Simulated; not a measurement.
**Ta2Ni: densities and their changes**

Space group I4/mcm; the calculation finds a residual pressure of about −3 GPa at this fixed cell; spin-polarised.

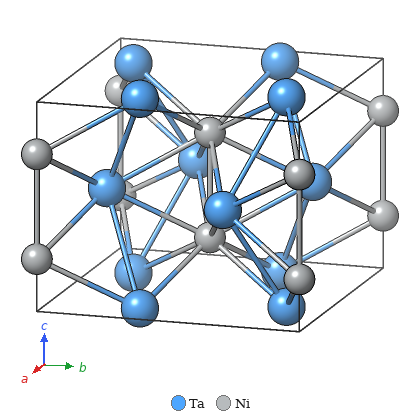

The conventional cell.

Input file:

```
crystal:
  lattice:
    - [0.0, 0.0, 4.872]
    - [-3.108, 3.108, 2.436]
    - [-3.108, -3.108, 2.436]
  atoms:
    - { symbol: Ta, position: [0.158, 0.5, 0.184] }
    - { symbol: Ta, position: [0.342, 0.816, 0.5] }
    - { symbol: Ta, position: [0.842, 0.5, 0.816] }
    - { symbol: Ta, position: [0.658, 0.184, 0.5] }
    - { symbol: Ni, position: [0.25, 0.0, 0.0], spin: 2.0 }
    - { symbol: Ni, position: [0.75, 0.0, 0.0], spin: 2.0 }
magnetization:
  spin_polarized: true
basis:
  ecutwfc: 500
  fft_grid_basis: typed
kpoints:
  mp_grid: { grid: [10, 10, 10] }
hamiltonian:
  xc: r2scan
  pseudopotentials: { kind: paw }
scf:
  occupations: { method: gaussian, width: 0.05 }
output:
  forces: true
  stress: true
  eigenvalues: true
  bader: true
  write_density: true
  volumetric_format: npy
  populations: true
  elf: true
```

Command:

```sh
dft run input.yaml --threads 2 --pin off --max-ram 4096MiB --backend cpu --events-out ev --progress --plain --runs-dir out
```

The picture shows the conventional cell (a = 6.22 Å, b = 6.22 Å, c = 4.87 Å, α = 90.00°, β = 90.00°, γ = 90.00°).

Method: DFT r2SCAN, scalar-relativistic, plane waves, PAW.

Core electrons are frozen (PAW), so the maps are meaningful between the atoms, not at the nuclei.

## 1. Bonding charge

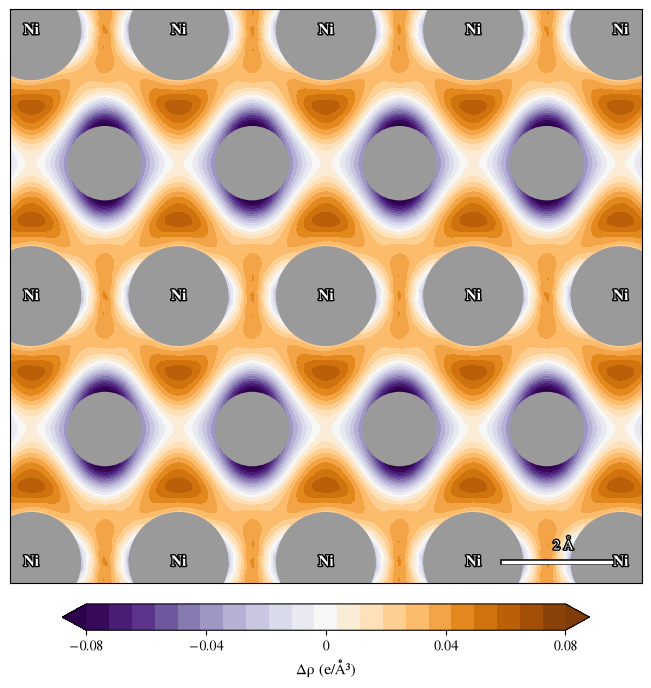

*Density of the crystal less the sum of free-atom densities: a map on the (11̄0) plane of the conventional cell, with grey discs over the atomic cores. Cores are masked to 1.0 Å (Ta) and 0.8 Å (Ni).*

**What does the deformation density say about the bonding?**

Ni–Ni (2.44 Å): Δρ is +0.04 e/Å³ at the midpoint.
Ni–Ta (2.64 Å): Δρ is +0.02 e/Å³ at the midpoint (this contact isn't in the plane drawn).
Ta–Ta (2.78 Å): Δρ is +0.03 e/Å³ at the midpoint (this contact isn't in the plane drawn).
Over the whole cell, outside the masked cores, the largest gain, 0.07 e/Å³, lies 1.8 Å from a tantalum nucleus, and the largest loss lies at the edge of the masked core of Ta.
The rearranged charge, half the integral of |Δρ|, is about 0.26 e an atom.

## 2. States by energy

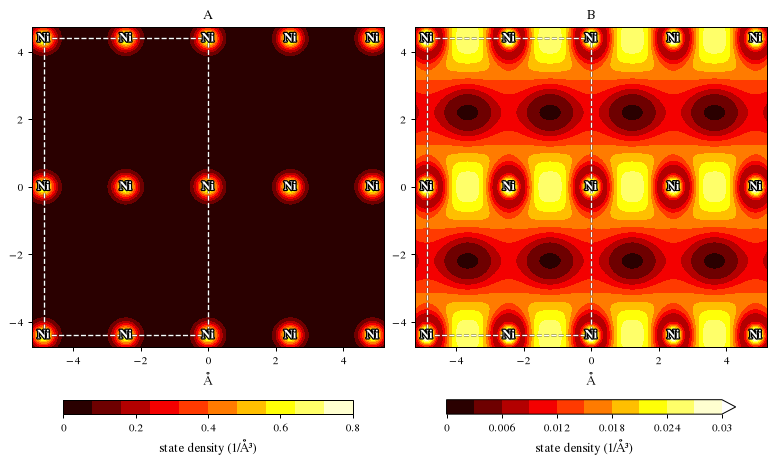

Ta2Ni: densities of the states in two energy windows, on the (11̄0) plane of the conventional cell.

**The windows, about the Fermi level, are −9.0 to −6.0 eV and −6.0 to −3.0 eV. Which panel shows which?**

Panel A: −6.0 to −3.0 eV, the middle third of the occupied valence band, mainly Ni 3d (50 %), Ta 5d (35 %) and Ta 6s (10 %).
Panel B: −9.0 to −6.0 eV, the lower third of the occupied valence band, mainly Ta 6s (55 %), Ni 4s (30 %) and Ta 5d (10 %).
The characters are Löwdin shares on a minimal set of atomic orbitals.

## 3. Another level of theory

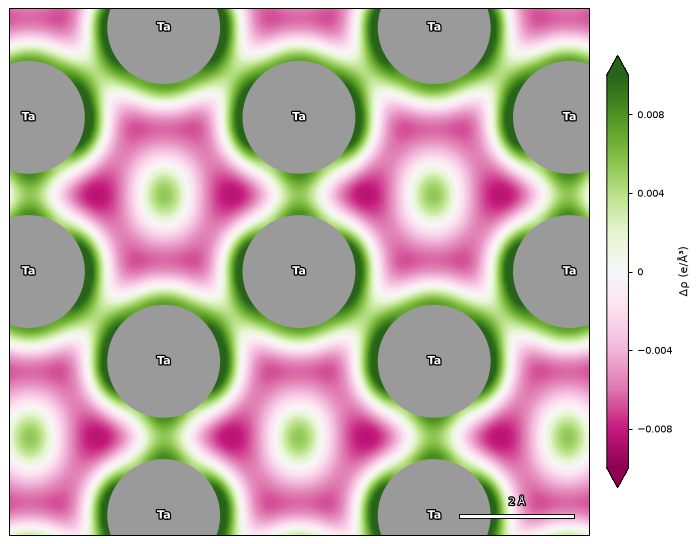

Ta2Ni: difference of two self-consistent densities at the same geometry, ρ(PBEsol) − ρ(r2SCAN), on the (110) plane of the conventional cell. Grey discs cover the cores, where the PAW densities can't be compared. Cores are masked to 1.0 Å (Ta) and 0.8 Å (Ni).

Both runs: unnamed code, scalar-relativistic, plane waves and PAW, cutoffs of 420 and 500 eV, same k-points and PAW files (made with PBE).

**What differs between the two levels of theory?**

Against r2SCAN, and outside the masked cores, the largest gain lies at the edge of the masked core of Ta, and the largest loss, 0.008 e/Å³, lies 1.8 Å from a tantalum nucleus. Bader charges are Ta +0.64 and Ni −1.28 e with r2SCAN and Ta +0.56 and Ni −1.12 e with PBEsol. Among metals such charges hang on how the charge between the atoms is shared out. At this volume the pressure is −3 GPa with r2SCAN and −7 GPa with PBEsol.

## 4. Moving an atom

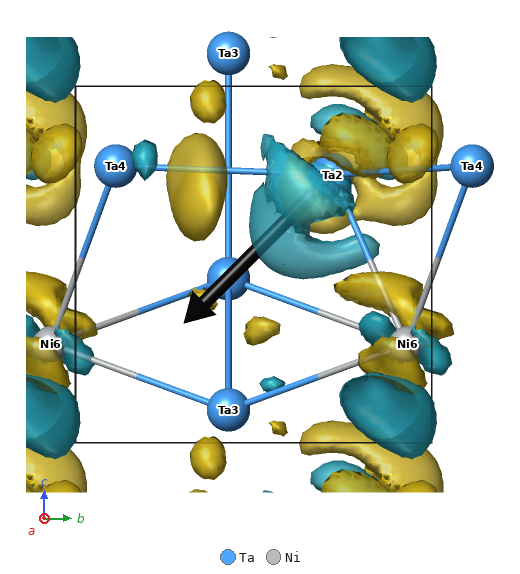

*Ta2 was moved by 0.15 Å along [1 −1 −1] in the axes of the cell drawn (arrow, not to scale). Change of the density less the rigid motion of the neutral atom's own density: yellow surfaces at +0.01 and cyan ones at −0.01 e/Å³, in the cell of the calculation (origin moved) seen along the a axis.*

**How do the electrons respond beyond following the atom?**

About 0.21 e is rearranged in the cell. Outside the cores the largest gain lies at the edge of the masked core of Ta, and the largest loss lies there too, on other sides.

**What restoring force does the calculation give for this move?**

The force on it changes by 1.48 eV/Å along the move, against it: a stiffness of about 9.9 eV/Å² for this sublattice shift.

## 5. Change of volume

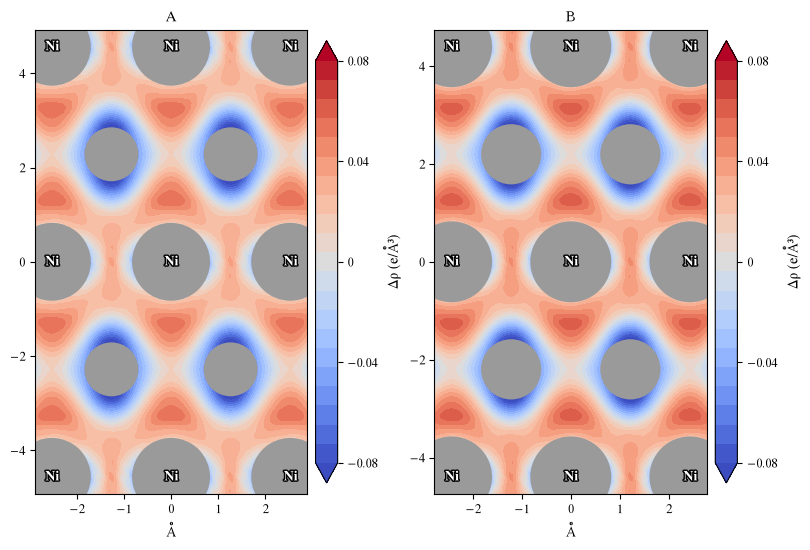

Ta2Ni: deformation density on the (110) plane of the conventional cell at two volumes, with the same fractional coordinates and one colour scale. Grey discs cover the cores.

**Which panel is the larger cell, by how much, and what changes?**

A is the larger cell: A has 112 % of the volume of B.
- From B to A, Ni–Ni goes from 2.44 to 2.53 Å, and Δρ at its midpoint from +0.044 to +0.037 e/Å³.
- The pressure is −3 GPa in B and −23 GPa in A.
- The rearranged charge is 0.26 e an atom in B and 0.28 e in A.

## 6. Putting it together

The two pressures give a mean stiffness −ΔP/Δln V of about 171 GPa over this range, with the atoms held at their fractional positions.

Run times: 6.8 min (base cell), 11 min (state densities), 2.3 min (PBEsol), 17 min (moved atom) and 4.6 min (scaled cell), on 2 threads of Arm Neoverse N1, with other jobs on the host.
